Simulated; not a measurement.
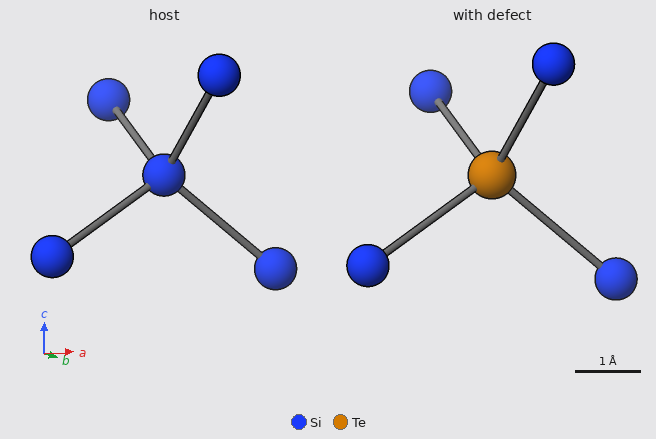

Left: perfect Si. Right: the same region with one point defect, after relaxing the atoms in a supercell of 54 sites. Style: ball-and-stick. Shown: the atoms within 3.8 Å of one point, from a free direction.

These are results of DFT PBE, scalar-relativistic, plane waves, PAW, not measurements. Set-up: plane-wave cutoff 420 eV; k-point mesh 2 × 2 × 2; occupations gaussian; smearing width 0.01 eV; no spin polarisation. The cell is small and the k-mesh coarse, so the numbers are rough. A uniform background neutralises the charged cell. The axes drawn are those of the host's conventional cell.

Question: Which defect is it?

Answer: A silicon atom is replaced by tellurium.

The charge state of the cell is +2.

Question: How does the lattice respond?

Answer: In the host the Si atom has 4 Si at 2.37 Å; the Te atom ends with 4 Si at 2.63 Å. Of the host's atoms, a silicon atom moves furthest from its site, by 0.26 Å.

Wall time of the runs with 54 atoms in the input, where recorded: PBE single point, 4.3 s; PBE relaxation, 45 s. They ran on 8 threads of Intel Xeon Platinum 8488C (Sapphire Rapids). Each time covers all that its run computed. The machines were shared with other jobs. The program was a development build.
